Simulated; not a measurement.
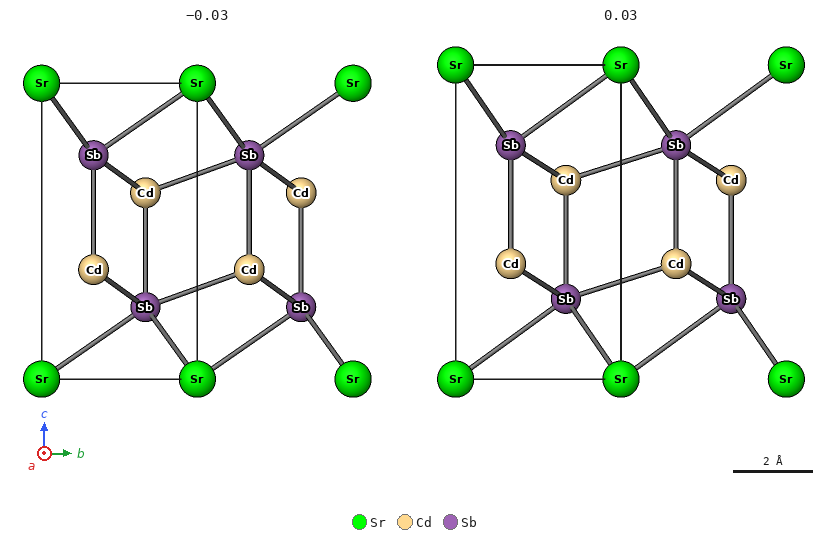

Crystalline SrCd₂Sb₂ (set up in P-3m1), under equal strain along all axes (cell held, atoms relaxed), with energies (extrapolated to zero smearing) counted from the relaxed crystal, which is the row at zero. The picture shows the first and the last member. The picture is a ball-and-stick view of the cell of the calculation, repeated 1 × 2 × 1 with one cell outlined, seen along the a axis.

Computed with an electronic-structure code: DFT PBEsol, scalar-relativistic, plane waves, PAW. (plane-wave cutoff 420 eV; k-point mesh 12 × 12 × 6; occupations gaussian; smearing width 0.1 eV; no spin polarisation; atoms relaxed in a fixed cell; force threshold 0.008 eV/Å)

```csv
strain,energy (meV/atom),a (Å),c (Å)
−0.03,35.76,4.560,7.503
−0.02,15.28,4.607,7.580
−0.01,3.66,4.654,7.657
0.0,0.00,4.701,7.735
0.01,?,?,?
0.02,13.35,4.795,7.889
0.03,28.98,4.842,7.967
```

> Estimate the missing row from the others, and compare with the calculation.

A parabola through three neighbouring rows (0.0, 0.02, 0.03) gives, with Lagrange weights, (0.3333)(0.00) + (1.0000)(13.35) + (−0.3333)(28.98) = 3.69 meV/atom. The calculation gives 3.49 meV/atom (a = 4.748 Å, c = 7.812 Å). The estimate is 0.20 meV/atom too high. From the first member to the last: Sb–Sr 3.204 → 3.458 Å, Cd–Sb 2.799 → 2.933 Å, Cd–Sb 2.900 → 3.007 Å.

The whole series:

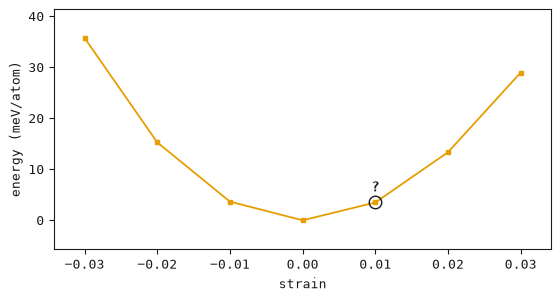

Whether another phase lies lower wasn't checked.

Wall time of the runs with 5 atoms in the input, where recorded: PBEsol single point, 43 s; PBEsol relaxation (6 runs), 2.1 to 3.4 min each. They ran on one thread of Arm Neoverse V1. Launch command: `dft run input.yaml --threads 1 --pin off --max-ram 2560MiB --backend cpu --events-out ev --progress --plain --runs-dir out`. This isn't a like-for-like benchmark. The hosts were shared, so the times are rough. The program was a development build.
